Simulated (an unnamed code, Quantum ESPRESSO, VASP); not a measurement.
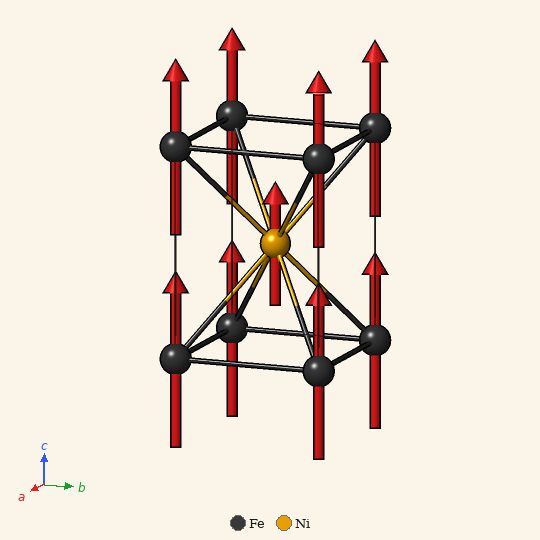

FeNi, CuAu (L1₀) type, space group P4/mmm (No. 123), a = 2.533 Å, b = 2.533 Å, c = 3.582 Å, α = 90.00°, β = 90.00°, γ = 90.00°. The run's cell of 2 atoms, with the site moments from Quantum ESPRESSO (SSSP 1.3 efficiency) as arrows (above 0.25 μB; red up, blue down). The cell is a structure as deposited in the Crystallography Open Database.

One fixed geometry in three programs or potential sets. Alike in all runs: functional PBE; k mesh 10 × 10 × 8 on the run's cell of 2 atoms; occupations fermi-dirac, width 0.05 eV; collinear spin, ferromagnetic start; no spin-orbit coupling. All runs are metallic.

```tsv
program	pressure (GPa)	net moment (μB per cell of 2)
Quantum ESPRESSO (SSSP 1.3 efficiency)	-3.4	3.32
unnamed code (unnamed-code PAW)	-2.5	3.31
VASP (PBE potentials, release 64 Ni, Fe)	?	?
```

What does VASP (PBE potentials, release 64 Ni, Fe) give?

A pressure of -2.6 GPa and a moment of 3.31 μB. The other rows span -3.4 to -2.5 GPa and 3.31 to 3.32 μB.

Is this cell larger or smaller than the equilibrium cell of this functional?

Larger: all pressures given are negative (-3.4 to -2.5 GPa), so its volume would shrink.

Plane-wave pressures hold the error of each finite cutoff. Each run keeps the magnetic state that it reached from a ferromagnetic start.

The runs:

- Quantum ESPRESSO: on 2 threads of an Arm Neoverse N1, started by `OMP_NUM_THREADS=2 pw.x -in pw.in > pw.out`.
- unnamed code: 3.4 s of wall time on 2 threads of an Intel Xeon 6975P-C (Granite Rapids), started by `dft run input.yaml --threads 2 --pin off --max-ram 5120MiB --backend cpu --events-out ev --progress --plain --runs-dir out`.
- VASP: on 1 core of an Intel Xeon Platinum 8488C (Sapphire Rapids), started by `mpirun -np 1 vasp_std > vasp.out`.

Each run was timed once on a host shared with other jobs, which can slow it. A time includes anything else that the run computed. The unnamed code was a development build. The version of Quantum ESPRESSO was 7.5.
